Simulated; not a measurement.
```yaml
crystal:
  lattice:
    - [2.75254, 2.75254, 5.50507]
    - [-2.75254, 2.75254, 0.00000]
    - [-2.75254, -2.75254, 0.00000]
  atoms:
    - { symbol: Ga, position: [0.00000, 0.00000, 0.00000] }
    - { symbol: Ga, position: [0.50000, 0.50000, 0.00000] }
    - { symbol: P, position: [0.19550, 0.50000, 0.27257] }
    - { symbol: P, position: [0.69550, 0.00000, 0.27257] }
```

Space group Cm; changed on purpose from its base cell (atom 2 (P) moved by (-0.300, -0.300) A along [1 1 0] and z); not relaxed (largest force 1.9 eV/Å); computed pressure about 3 GPa in this cell.

Theory: DFT PBE, scalar-relativistic, plane waves, PAW.

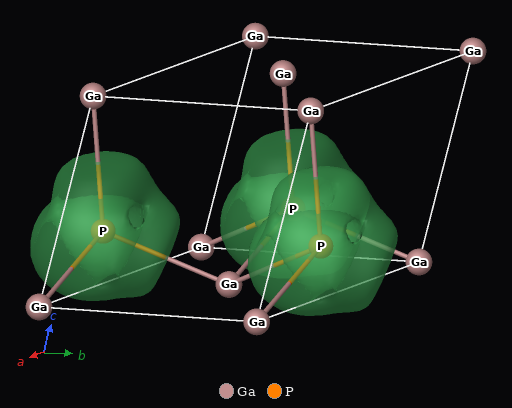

GaP. Isosurface of the ELF at 0.7 (green), seen slightly off an axis. Core shells and regions of very low density are left out. Sticks mark near contacts.

In a PAW calculation such maps are meaningful between the atoms, not at the nuclei.

Q: Identify the bonds, lone pairs and shells in this picture.

A: The surface consists of two regions on P in which the atom's valence shell and bonds are merged, counted in one cell of 4 atoms. Any copies at cell faces, edges or corners count once.

Values along some short contacts:
Ga–P (2.24 Å): the ELF peaks at about 0.90 in the valence shell of P, 0.8 Å from its nucleus, and is about 0.75 at the midpoint. Ga–P (2.35 Å): the ELF peaks at about 0.90 in the valence shell of P, 0.9 Å from its nucleus, and is about 0.75 at the midpoint.

Time and hardware: the PBE single point behind this (2 atoms in its input) took 6.3 s (wall time) on 2 threads of Intel Xeon Platinum 8488C (Sapphire Rapids), with a peak memory of 0.44 GiB. Command: `dft run input.yaml --threads 2 --pin off --max-ram 5120MiB --backend cpu --events-out ev --progress --plain --runs-dir out`. The host was shared, and the program was a development build.
